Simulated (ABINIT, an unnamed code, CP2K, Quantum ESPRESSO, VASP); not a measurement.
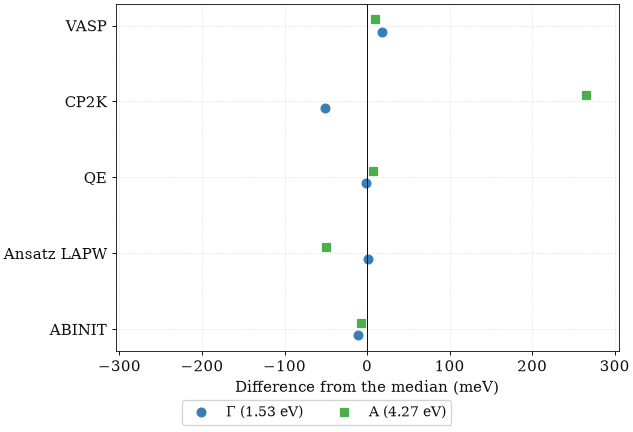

Lowest conduction level at each named k point, counted from the valence-band top at A, for La₂O₃, space group P-62m (No. 189), 5 atoms in the cell; a = 6.267 Å, c = 3.300 Å (hexagonal axes). Five programs ran PBE (no spin polarisation, no spin-orbit coupling) on the same cell and 5×5×8 k mesh. The plot shows each result less the median of the plane-wave and all-electron runs, which the legend gives.

Q: What spread should one expect between these programs?

A: The plane-wave and all-electron programs (Quantum ESPRESSO, ABINIT, unnamed-code LAPW and VASP) agree within 60 meV at these points. CP2K departs by up to +265 meV (at A).

```
         program          kind  valence electrons  Γ (eV)  A (eV)
          ABINIT   plane waves                 40   1.516   4.267
    unnamed LAPW  all-electron                  –   1.528   4.224
Quantum ESPRESSO   plane waves                 40   1.525   4.281
            CP2K   local basis                 40   1.475   4.539
            VASP   plane waves                 40   1.545   4.284
```

Settings. JTH PAW PBE v2.0, 626 eV cutoff, Fermi-Dirac smearing of 0.05 eV (ABINIT 10.8.3 (patched build)). all-electron LAPW, Fermi-Dirac smearing of 0.05 eV (unnamed code). SSSP 1.3 efficiency PBE, 748 eV cutoff, Fermi-Dirac smearing of 0.05 eV (Quantum ESPRESSO 7.5). GTH_POTENTIALS La GTH-PBE-q11; POTENTIAL_UZH O GTH-PBE-q6; TZVP-MOLOPT-SR-GTH, TZVP-MOLOPT-PBE-GTH basis, Fermi-Dirac smearing of 0.05 eV (CP2K 2026.2). VASP PAW PBE potentials, release 64 (La, O), 520 eV cutoff, Fermi-Dirac smearing of 0.05 eV (VASP 6.6.1).

Spin-orbit coupling is left out, which matters for La. Semilocal functionals put the empty 4f levels of La too low. LDA, GGA and most meta-GGA functionals understate gaps. The usual form of La2O3 is the A type (P-3m1). CP2K: the basis of atomic orbitals isn't converged, which shifts gaps and empty levels.

How long it took:

|  | Quantum ESPRESSO | ABINIT | unnamed code | VASP | CP2K |
| --- | --- | --- | --- | --- | --- |
| wall time | – | – | 17 s | – | – |
| run on | 2 cores (one MPI rank each) | 1 thread | 4 threads | 1 core | 1 thread |
| processor | Intel Xeon Platinum 8375C (Ice Lake) | Arm Neoverse V2 | Arm Neoverse V2 | Intel Xeon Platinum 8559C (Emerald Rapids) | Arm Neoverse V2 |
| launch command | several commands | `abinit run.abi > log 2>&1` | `dft run input.yaml --threads 4 --pin off --max-ram 14336MiB --backend cpu --events-out ev --progress --plain --runs-dir out` | `mpirun -np 1 vasp_std > vasp.out` | `OMP_NUM_THREADS=1 cp2k.psmp -i la2o3_scf.inp -o la2o3_scf.out` |

Each run was timed once on a host shared with other jobs, which can slow it. A time includes anything else that the run computed. The unnamed code was a development build.
